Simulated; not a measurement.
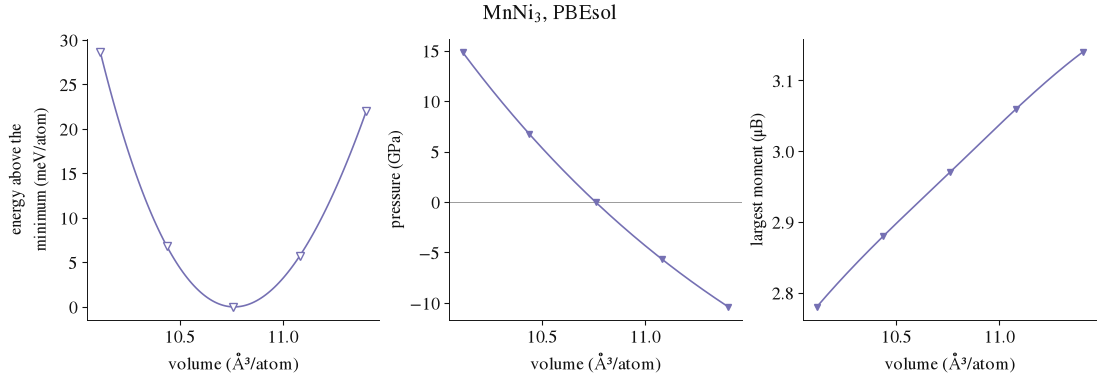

Calculation: third-order Birch-Murnaghan fit to density functional energies at scaled volumes of the given relaxed cell, shape and atoms relaxed at each volume (as far as symmetry leaves them free); energies count from the fitted minimum; plane waves with PAW datasets, Γ-centred k mesh. Level: PBEsol, collinear spin. The state reached is ferromagnetic.

- wave cutoff: 420 eV
- k mesh: 12×12×12
- occupations: Gaussian
- smearing width: 0.1 eV

Cell as given: a = 3.504 Å, b = 3.504 Å, c = 3.504 Å, α = 90.00°, β = 90.00°, γ = 90.00°; 4 atoms.

Energy above the minimum, pressure and largest moment against volume for MnNi₃, space group Pm-3m (No. 221).

A third-order Birch–Murnaghan fit gives V0 = 10.76 Å³/atom, B0 = 207 GPa and B′ = 4.9. The energy above the minimum is 28.6 meV/atom at volume 10.114 Å³/atom and 22.0 meV/atom at 11.405 Å³/atom; the lowest computed point is at volume 10.760 Å³/atom (0.0 meV/atom), and no other minimum shows. The pressure falls from 14.85 GPa at volume 10.114 Å³/atom to −10.39 GPa at 11.405 Å³/atom, and changes sign near 10.76 Å³/atom. The largest moment rises from 2.78 μB at volume 10.114 Å³/atom to 3.14 μB at 11.405 Å³/atom. The solid is metallic at every point.

Wall times with 4 atoms in the input, where recorded: PBEsol single point (4 runs), 36 to 41 s each; PBEsol cell relaxation, 98 s. They ran on one thread of Arm Neoverse V1. This isn't a like-for-like benchmark. The hosts were shared, so the times are rough. The program was a development build.
